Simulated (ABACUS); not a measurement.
## Single-point calculation, with input and output: TiO$_{2}$ (part 1 of 2)

- system: TiO$_{2}$ (P1, 6 atoms in the cell)
- method: Kohn-Sham DFT of a periodic cell, PBE, PseudoDojo NC SR 0.4.1 PBE standard, no spin polarisation (ABACUS 3.10.1)

The structure derives from an entry of the Crystallography Open Database. It belongs to a series of runs on one base structure; here: atoms moved at random by about 0.05 A.

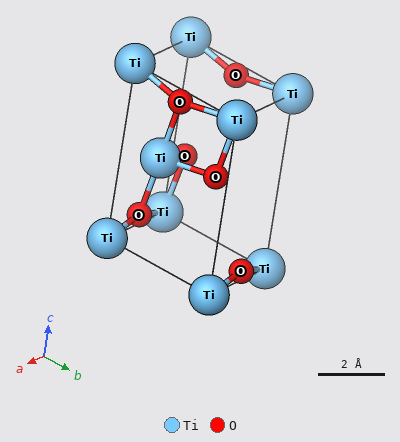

**Figure 1.** The input geometry (ball-and-stick view of the reduced cell, seen slightly off an axis).

## Key numbers

```csv
quantity,value
outcome,converged
space group (tolerance 0.01 Å),P1 (1)
electrons treated,48
free energy,−5039.9779 eV
Fermi energy,8.519 eV
gap on the k-point mesh,2.08 eV
pressure,3.73 GPa
largest force (length of the vector),0.887 eV/Å
hardware,"4 threads of Intel Xeon (Sapphire Rapids), 16 GiB of memory available, shared host"
```

## The input
```
INPUT_PARAMETERS
suffix              TiO2
calculation         scf
basis_type          pw
pseudo_dir          ./
symmetry            1
dft_functional      pbe
ecutwfc             84
pseudo_rcut         10
nspin               1
nbands              29
ks_solver           dav
smearing_method     fd
smearing_sigma      0.00367493
scf_thr             1e-08
scf_nmax            100
mixing_type         broyden
mixing_beta         0.7
cal_force           1
cal_stress          1
kpar                4
```

## File STRU
```
ATOMIC_SPECIES
Ti 47.8670 Ti.upf
O 15.9990 O.upf

LATTICE_CONSTANT
1.8897261246

LATTICE_VECTORS
-1.8921000000 1.8921000000 4.7573000000
1.8921000000 -1.8921000000 4.7573000000
1.8921000000 1.8921000000 -4.7573000000

ATOMIC_POSITIONS
Direct

Ti
0.0
2
0.7492480000 0.2497380000 0.4942780000 1 1 1
0.0029960000 -0.0032250000 0.0002190000 1 1 1

O
0.0
4
0.7826300000 0.7950910000 -0.0026270000 1 1 1
0.5414520000 0.0397660000 0.5011680000 1 1 1
0.9502900000 0.4498680000 0.4760920000 1 1 1
0.2155060000 0.2096870000 0.0055930000 1 1 1
```

## File KPT
```
K_POINTS
0
Gamma
10 10 10 0 0 0
```

Run as:
```bash
OMP_NUM_THREADS=1 mpirun -np 4 abacus > log
```

## Log
```
ABACUS v3.10.1

               Atomic-orbital Based Ab-initio Computation at UStc

 ------------------------------------------------------------------------------------

 READING GENERAL INFORMATION
                           global_out_dir = OUT.TiO2/
                           global_in_card = INPUT
                               pseudo_dir = ./
                              orbital_dir =
                                    DSIZE = 4
                                    GSIZE = 1

 READING UNITCELL INFORMATION
                                    ntype = 2
                  lattice constant (Bohr) = 1.88973
              lattice constant (Angstrom) = 1

 READING ATOM TYPE 1
                               atom label = Ti
                      L=0, number of zeta = 1
                      L=1, number of zeta = 1
                      L=2, number of zeta = 1
             number of atom for this type = 2

 READING ATOM TYPE 2
                               atom label = O
                      L=0, number of zeta = 1
                      L=1, number of zeta = 1
                      L=2, number of zeta = 1
             number of atom for this type = 4

                        TOTAL ATOM NUMBER = 6
DIRECT COORDINATES
    atom                   x                   y                   z     mag                  vx                  vy                  vz
taud_Ti1            0.7492480000        0.2497380000        0.4942780000  0.0000        0.0000000000        0.0000000000        0.0000000000
taud_Ti2            0.0029960000        0.9967750000        0.0002190000  0.0000        0.0000000000        0.0000000000        0.0000000000
taud_O1            0.7826300000        0.7950910000        0.9973730000  0.0000        0.0000000000        0.0000000000        0.0000000000
taud_O2            0.5414520000        0.0397660000        0.5011680000  0.0000        0.0000000000        0.0000000000        0.0000000000
taud_O3            0.9502900000        0.4498680000        0.4760920000  0.0000        0.0000000000        0.0000000000        0.0000000000
taud_O4            0.2155060000        0.2096870000        0.0055930000  0.0000        0.0000000000        0.0000000000        0.0000000000

                          Volume (Bohr^3) = 459.733
                             Volume (A^3) = 68.1253

 Lattice vectors: (Cartesian coordinate: in unit of a_0)
              -1.8921             +1.8921             +4.7573
              +1.8921             -1.8921             +4.7573
              +1.8921             +1.8921             -4.7573
 Reciprocal vectors: (Cartesian coordinate: in unit of 2 pi/a_0)
                   +0           +0.264257           +0.105102
            +0.264257                  +0           +0.105102
            +0.264257           +0.264257                  +0
 The esolver type has been set to : ksdft_pw

                PAO radial cut off (Bohr) = 10

 Read in pseudopotential file is Ti.upf
                     pseudopotential type = NC
          exchange-correlation functional = PBE
                 nonlocal core correction = 1
                        valence electrons = 12
                                     lmax = 2
                           number of zeta = 4
                     number of projectors = 6
                           L of projector = 0
                           L of projector = 0
                           L of projector = 1
                           L of projector = 1
                           L of projector = 2
                           L of projector = 2
                PAO radial cut off (Bohr) = 10

 Read in pseudopotential file is O.upf
                     pseudopotential type = NC
          exchange-correlation functional = PBE
                 nonlocal core correction = 1
                        valence electrons = 6
                                     lmax = 2
                           number of zeta = 2
                     number of projectors = 5
                           L of projector = 0
                           L of projector = 0
                           L of projector = 1
                           L of projector = 1
                           L of projector = 2
     initial pseudo atomic orbital number = 36

 SETUP THE ELECTRONS NUMBER
            electron number of element Ti = 12
      total electron number of element Ti = 24
             electron number of element O = 6
       total electron number of element O = 24
            AUTOSET number of electrons:  = 48
                           occupied bands = 24
                                   NBANDS = 29
                                   NLOCAL = 54

%%%%%%%%%%%%%%%%%%%%%%%%%%%%%%%%%%%%%%%%%%%%%%%%%%%%%%%%%%%%%%%%%%%%%%%%%%%%%%%%%%%%%%%%%%%%%%%%%%%%%%%%%%
 Warning: the number of valence electrons in pseudopotential > 4 for Ti: [Ar] 3d2 4s2
 Pseudopotentials with additional electrons can yield (more) accurate outcomes, but may be less efficient.
 If you're confident that your chosen pseudopotential is appropriate, you can safely ignore this warning.
%%%%%%%%%%%%%%%%%%%%%%%%%%%%%%%%%%%%%%%%%%%%%%%%%%%%%%%%%%%%%%%%%%%%%%%%%%%%%%%%%%%%%%%%%%%%%%%%%%%%%%%%%%

 SETUP THE PLANE WAVE BASIS
 energy cutoff for charge/potential (unit:Ry) = 336
            fft grid for charge/potential = [ 64, 64, 64 ]
                        fft grid division = [ 1, 1, 1 ]
        big fft grid for charge/potential = [ 64, 64, 64 ]
                                     nbxx = 262144
                                     nrxx = 262144

 SETUP PLANE WAVES FOR CHARGE/POTENTIAL
                    number of plane waves = 47829
                         number of sticks = 2433

 PARALLEL PW FOR CHARGE/POTENTIAL
     PROC   COLUMNS(POT)             PW
        1           2433          47829
 --------------- sum -------------------
        1           2433          47829
                            number of |g| = 2888
                                  max |g| = 30.377
                                  min |g| = 0

----------- Double Check Mixing Parameters Begin ------------
mixing_type: broyden
mixing_beta: 0.7
mixing_gg0: 1
mixing_gg0_min: 0.1
mixing_ndim: 8
----------- Double Check Mixing Parameters End ------------

 LATTICE VECTORS: (CARTESIAN COORDINATE: IN UNIT OF A0)
              -1.8921             +1.8921             +4.7573
              +1.8921             -1.8921             +4.7573
              +1.8921             +1.8921             -4.7573
                       right hand lattice = 1
                                   NORM_A = 5.4582
                                   NORM_B = 5.4582
                                   NORM_C = 5.4582
                           ALPHA (DEGREE) = 139.435
                           BETA  (DEGREE) = 139.435
                           GAMMA (DEGREE) = 58.7128

 The lattice vectors have been changed (STRU_SIMPLE.cif)

(for optimal symmetric configuration:)
                             BRAVAIS TYPE = 6
                     BRAVAIS LATTICE NAME = 06. Tetrogonal I (body-centered)
                                    ibrav = 6
                                    IBRAV = 6
                                  BRAVAIS = BODY CENTERED TETROGONAL CELL
                       LATTICE CONSTANT A = 3.7842
                                C/A RATIO = 2.5143
Original cell was already a primitive cell.
                        ROTATION MATRICES = 16
              PURE POINT GROUP OPERATIONS = 1
                   SPACE GROUP OPERATIONS = 1
                              POINT GROUP = C_1
               POINT GROUP IN SPACE GROUP = C_1

 SETUP K-POINTS
                                    nspin = 1
                   Input type of k points = Monkhorst-Pack(Gamma)
                                   nkstot = 1000
                       right hand lattice = 1
(for reciprocal lattice: )
                             BRAVAIS TYPE = 6
                     BRAVAIS LATTICE NAME = 06. Tetrogonal I (body-centered)
                                    ibrav = 6
                       right hand lattice = 1
(for k-lattice: )
                             BRAVAIS TYPE = 6
                     BRAVAIS LATTICE NAME = 06. Tetrogonal I (body-centered)
                                    ibrav = 6
                       right hand lattice = 1
                        ROTATION MATRICES = 16
                               nkstot_ibz = 504
K-POINTS REDUCTION ACCORDING TO SYMMETRY
     IBZ    DIRECT_X    DIRECT_Y    DIRECT_Z  WEIGHT  ibz2bz
       1  0.00000000  0.00000000  0.00000000  0.0010       0
       2  0.10000000  0.00000000  0.00000000  0.0020       1
       3  0.20000000  0.00000000  0.00000000  0.0020       2
       4  0.30000000  0.00000000  0.00000000  0.0020       3
       5  0.40000000  0.00000000  0.00000000  0.0020       4
       6  0.50000000  0.00000000  0.00000000  0.0010       5
       7  0.00000000  0.10000000  0.00000000  0.0020      10
       8  0.10000000  0.10000000  0.00000000  0.0020      11
       9  0.20000000  0.10000000  0.00000000  0.0020      12
      10  0.30000000  0.10000000  0.00000000  0.0020      13
      11  0.40000000  0.10000000  0.00000000  0.0020      14
      12  0.50000000  0.10000000  0.00000000  0.0020      15
      13  0.40000000 -0.10000000  0.00000000  0.0020      16
      14  0.30000000 -0.10000000  0.00000000  0.0020      17
      15  0.20000000 -0.10000000  0.00000000  0.0020      18
      16 -0.10000000  0.10000000  0.00000000  0.0020      19
      17  0.00000000  0.20000000  0.00000000  0.0020      20
      18  0.10000000  0.20000000  0.00000000  0.0020      21
      19  0.20000000  0.20000000  0.00000000  0.0020      22
      20  0.30000000  0.20000000  0.00000000  0.0020      23
      21  0.40000000  0.20000000  0.00000000  0.0020      24
      22  0.50000000  0.20000000  0.00000000  0.0020      25
      23  0.40000000 -0.20000000  0.00000000  0.0020      26
      24  0.30000000 -0.20000000  0.00000000  0.0020      27
      25 -0.20000000  0.20000000  0.00000000  0.0020      28
      26 -0.10000000  0.20000000  0.00000000  0.0020      29
      27  0.00000000  0.30000000  0.00000000  0.0020      30
      28  0.10000000  0.30000000  0.00000000  0.0020      31
      29  0.20000000  0.30000000  0.00000000  0.0020      32
      30  0.30000000  0.30000000  0.00000000  0.0020      33
[... 474 further k points ...]

                               nkstot now = 504
[... K-POINTS DIRECT COORDINATES: 504 rows ...]

           k-point number in this process = 126
       minimum distributed K point number = 126
[... stars of the k points ...]

[... K-POINTS CARTESIAN COORDINATES: 126 rows ...]

[... K-POINTS DIRECT COORDINATES: 126 rows ...]

 SETUP PLANE WAVES FOR WAVE FUNCTIONS
     energy cutoff for wavefunc (unit:Ry) = 84
              fft grid for wave functions = [ 64, 64, 64 ]
                    number of plane waves = 7761
                         number of sticks = 725

 PARALLEL PW FOR WAVE FUNCTIONS
     PROC   COLUMNS(POT)             PW
        1            725           7761
 --------------- sum -------------------
        1            725           7761

 SETUP NONLOCAL PSEUDOPOTENTIALS IN PLANE WAVE BASIS
 Ti non-local projectors:
 projector 1 L=0
 projector 2 L=0
 projector 3 L=1
 projector 4 L=1
 projector 5 L=2
 projector 6 L=2
 O non-local projectors:
 projector 1 L=0
 projector 2 L=0
 projector 3 L=1
 projector 4 L=1
 projector 5 L=2
      TOTAL NUMBER OF NONLOCAL PROJECTORS = 88

 Init Non-Local PseudoPotential table :
 Init Non-Local-Pseudopotential done.

                                     npwx = 5985

 Make real space PAO into reciprocal space.
       max mesh points in Pseudopotential = 1001
     dq(describe PAO in reciprocal space) = 0.01
                                    max q = 1104

 number of pseudo atomic orbitals for Ti is 4
WARNING: norm of atomic wavefunction # 3 of atomic type Ti is 0.999984, renormalized
WARNING: norm of atomic wavefunction # 4 of atomic type Ti is 0.999619, renormalized

 number of pseudo atomic orbitals for O is 2

 -------------------------------------------
 SELF-CONSISTENT
 -------------------------------------------
                                 init_chg = atomic

 PW ALGORITHM --------------- ION=   1  ELEC=   1--------------------------------

 Density error is 2.72818385639
                          Error Threshold = 0.01
----------------------------------------------------------
     Energy           Rydberg                 eV
----------------------------------------------------------
 E_KohnSham     -369.1141672067      -5022.0558865365
 E_Harris       -369.6550654002      -5029.4151840049
 E_Fermi        0.4397322982         5.9828648507
----------------------------------------------------------

 PW ALGORITHM --------------- ION=   1  ELEC=   2--------------------------------

 Density error is 28.0189512866
                          Error Threshold = 0.00568371636748
----------------------------------------------------------
     Energy           Rydberg                 eV
----------------------------------------------------------
 E_KohnSham     -365.8290256759      -4977.3592429804
 E_Harris       -341.9445439354      -4652.3941975326
 E_Fermi        0.6180076400         8.4084253117
----------------------------------------------------------

 PW ALGORITHM --------------- ION=   1  ELEC=   3--------------------------------

 Density error is 0.719629805386
                          Error Threshold = 0.00568371636748
----------------------------------------------------------
     Energy           Rydberg                 eV
----------------------------------------------------------
 E_KohnSham     -370.5005086353      -5040.9180293382
 E_Harris       -377.2658125972      -5132.9647119221
 E_Fermi        0.6349894756         8.6394750381
----------------------------------------------------------

 PW ALGORITHM --------------- ION=   1  ELEC=   4--------------------------------

 Density error is 0.426802369519
                          Error Threshold = 0.00149922876122
----------------------------------------------------------
     Energy           Rydberg                 eV
----------------------------------------------------------
 E_KohnSham     -370.3700452833      -5039.1429843711
 E_Harris       -374.8830916735      -5100.5461306161
 E_Fermi        0.6454698489         8.7820678326
----------------------------------------------------------

 PW ALGORITHM --------------- ION=   1  ELEC=   5--------------------------------

 Density error is 0.0103334550671
                          Error Threshold = 0.000889171603165
----------------------------------------------------------
     Energy           Rydberg                 eV
----------------------------------------------------------
 E_KohnSham     -370.4296335944      -5039.9537249367
 E_Harris       -371.5093782352      -5054.6444044363
 E_Fermi        0.6445696874         8.7698205073
----------------------------------------------------------

 PW ALGORITHM --------------- ION=   1  ELEC=   6--------------------------------
```
